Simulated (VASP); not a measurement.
**A series of single points on Ti3AlN**

System: Ti3AlN (Pm-3m, 5 atoms in the cell).
Method: Kohn-Sham DFT of a periodic cell, PBE, VASP PAW PBE potentials, recommended, no spin polarisation (VASP 6.6.1).

The 7 runs differ only in the geometry, by an even scaling of the cell at fixed fractional positions. The structure derives from a Materials Project entry.

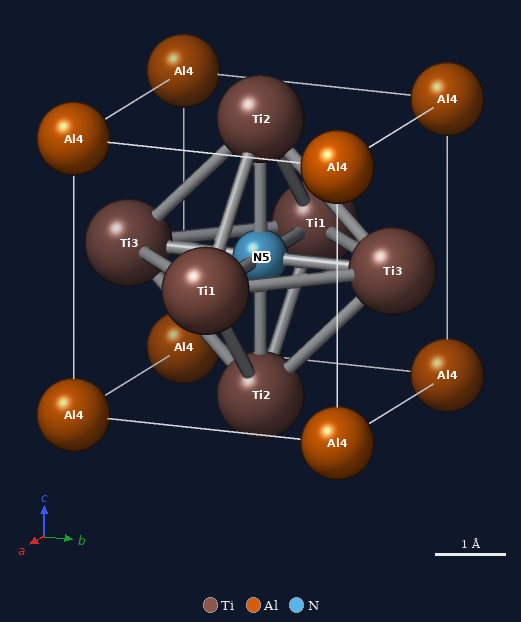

Figure 1. The structure of run 4 (ball-and-stick view of the cell of the calculation, seen slightly off an axis; atoms are numbered from 1 in the order of the input).

**INCAR of run 4**
```
PREC = Accurate
ENCUT = 520
EDIFF = 1E-7
ISMEAR = -1
SIGMA = 0.05
LREAL = F
LASPH = T
NELM = 60
ALGO = Normal
ISIF = 2
LWAVE = F
LCHARG = T
GGA = PE
LELF = T
LVHAR = T
NBANDS = 30
```

**KPOINTS of run 4**
```
Automatic mesh
0
Gamma
  7 7 7
```

**POSCAR of run 4**
```
Ti3AlN
1.0
    4.1170085867      0.0000000000      0.0000000000
    0.0000000000      4.1170085867      0.0000000000
    0.0000000000      0.0000000000      4.1170085867
Ti Al N
3 1 1
Direct
    0.0000000000      0.5000000000      0.5000000000
    0.5000000000      0.5000000000      0.0000000000
    0.5000000000      0.0000000000      0.5000000000
    0.0000000000      0.0000000000      0.0000000000
    0.5000000000      0.5000000000      0.5000000000
```

Command:
```bash
cat potpaw_PBE.64/Ti_sv/POTCAR potpaw_PBE.64/Al/POTCAR potpaw_PBE.64/N/POTCAR > POTCAR
mpirun -np 1 vasp_std > vasp.out
```

Run 2 has the same physical settings and fractional positions; its lattice vectors (Å) are:
```
   4.061367    0.000000    0.000000
   0.000000    4.061367    0.000000
   0.000000    0.000000    4.061367
```

**Results, with one run withheld**

| run | volume per atom (Å³) | free energy per atom, from the lowest run given (meV) | pressure (GPa) |
| --- | --- | --- | --- |
| 1 | 13.119 | 36.26 | 13.00 |
| 2 | 13.398 | ? | ? |
| 3 | 13.677 | 5.43 | 4.81 |
| 4 | 13.956 | 0.00 | 1.31 |
| 5 | 14.236 | 0.39 | −1.86 |
| 6 | 14.515 | 6.02 | −4.71 |
| 7 | 14.794 | 16.39 | −7.29 |

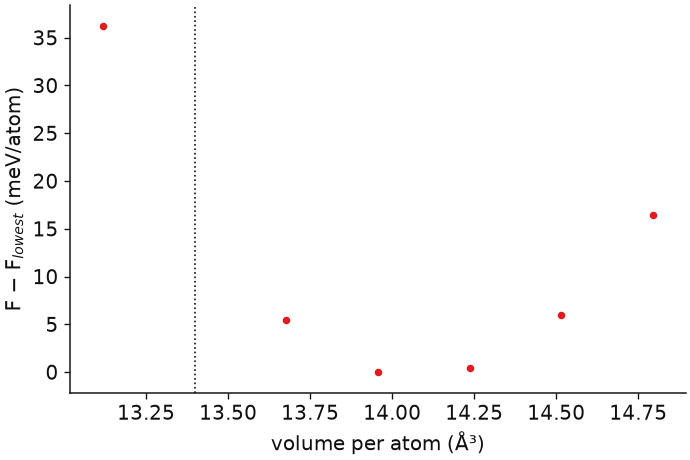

Figure 2. Free energy per atom of the runs given; the dotted line marks run 2.

What should run 2 give?

A cubic polynomial in V^(−2/3) (the Birch–Murnaghan form), fitted to the 6 runs given, misses them by under 0.01 meV per atom. With x = V^(−2/3) − 0.17190 Å⁻², it reads F = −0.44304 + 391.56 x + 5.4027e+05 x² + 2.0671e+05 x³ (meV per atom). At run 2 it gives 17.28 meV per atom, and the run itself gives 17.28. The slope of the fit gives a pressure −dF/dV of 8.78 GPa there, and the run prints 8.70 GPa. The two needn't agree exactly: the fit is approximate, and the printed stress carries an error of its own. The fit has its minimum at 14.075 Å³ per atom, where V d²F/dV² gives 161 GPa: the bulk modulus at this level, since symmetry fixes the shape and the positions.

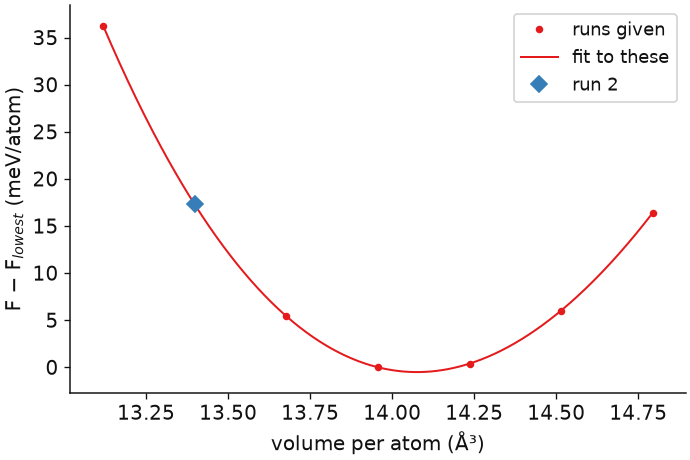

Figure 3. The fit and the withheld run.

**OSZICAR and lines of OUTCAR (run 2)**
```
N       E                     dE             d eps       ncg     rms          rms(c)
DAV:   1     0.570180916509E+03    0.57018E+03   -0.21773E+04  1200   0.174E+03
DAV:   2     0.316417924523E+02   -0.53854E+03   -0.52373E+03  1206   0.529E+02
DAV:   3    -0.412893168920E+02   -0.72931E+02   -0.71545E+02  1948   0.170E+02
DAV:   4    -0.480140712120E+02   -0.67248E+01   -0.66385E+01  1750   0.465E+01
DAV:   5    -0.484084678800E+02   -0.39440E+00   -0.39407E+00  1744   0.104E+01    0.242E+01
DAV:   6    -0.402663664725E+02    0.81421E+01   -0.53505E+01  1684   0.545E+01    0.716E+00
DAV:   7    -0.402720780523E+02   -0.57116E-02   -0.51683E+00  1542   0.134E+01    0.484E+00
DAV:   8    -0.402823484453E+02   -0.10270E-01   -0.66688E-01  1594   0.417E+00    0.134E+00
DAV:   9    -0.402796665226E+02    0.26819E-02   -0.26406E-01  1834   0.232E+00    0.104E+00
DAV:  10    -0.402754424963E+02    0.42240E-02   -0.42106E-02  1628   0.117E+00    0.405E-01
DAV:  11    -0.402754863366E+02   -0.43840E-04   -0.70450E-03  1684   0.534E-01    0.527E-02
DAV:  12    -0.402755287667E+02   -0.42430E-04   -0.24629E-04  1620   0.119E-01    0.167E-02
DAV:  13    -0.402755298878E+02   -0.11212E-05   -0.48621E-05  1870   0.382E-02    0.108E-02
DAV:  14    -0.402755274946E+02    0.23932E-05   -0.17806E-05  1818   0.279E-02    0.205E-03
DAV:  15    -0.402755275884E+02   -0.93778E-07   -0.92620E-07  1410   0.671E-03
   1 F= -.40275528E+02 E0= -.40258427E+02  d E =-.342010E-01
[... from OUTCAR:]
  free energy    TOTEN  =       -40.27552759 eV
  energy without entropy =      -40.24132662  energy(sigma->0) =      -40.25842710
 E-fermi :   9.6352     XC(G=0): -11.8132     alpha+bet :-17.5409
  free  energy   TOTEN  =       -40.2755275884 eV
  energy  without entropy=      -40.2413266204  energy(sigma->0) =      -40.25842710
```

Wall times with 5 atoms in the input: PBE equation of state (6 runs), 39 to 50 s each; PBE single point, 54 s. They ran on one MPI rank of Intel Xeon Platinum 8488C (Sapphire Rapids). This isn't a like-for-like benchmark. The hosts were shared with other jobs, which can slow a run.
